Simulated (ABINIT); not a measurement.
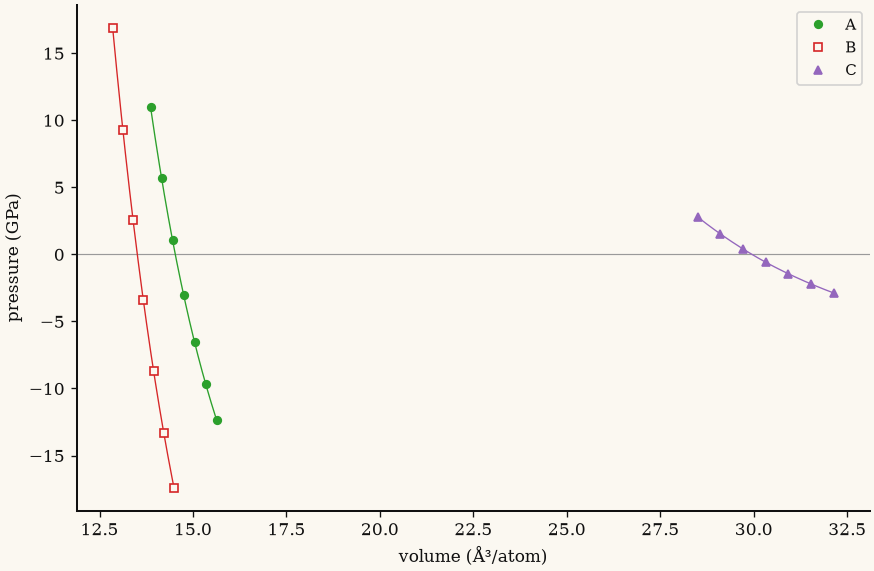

The picture above shows the pressure against volume, with one curve for each element, for Pb, Pd and Rh (all in space group Fm-3m (No. 225)). The labels are replaced by letters.

Calculation (ABINIT 10.8.3): plane-wave DFT, no spin polarisation; energies at scaled volumes of the given cell, shape and fractions fixed, counted from the fit's minimum, third-order Birch-Murnaghan fit. Level: PBEsol.

occupations Fermi–Dirac; smearing width 0.05 eV; potentials PseudoDojo NC SR PBEsol v0.4.1 standard.

Question: Which letter stands for which compound?

Answer: A: Pd; B: Rh; C: Pb.

Note: pressures at fixed basis lie under the slope of the energies; spin-orbit coupling left out, heavy elements (Pb).

Run times: 3 timed runs behind this (PBEsol equation of state) took 47 s to 2.6 min of wall time each, on one thread of Arm Neoverse V2 or Intel Xeon 6975P-C (Granite Rapids). Launch command: `abinit run.abi > log 2>&1`. The hosts were shared with other jobs.
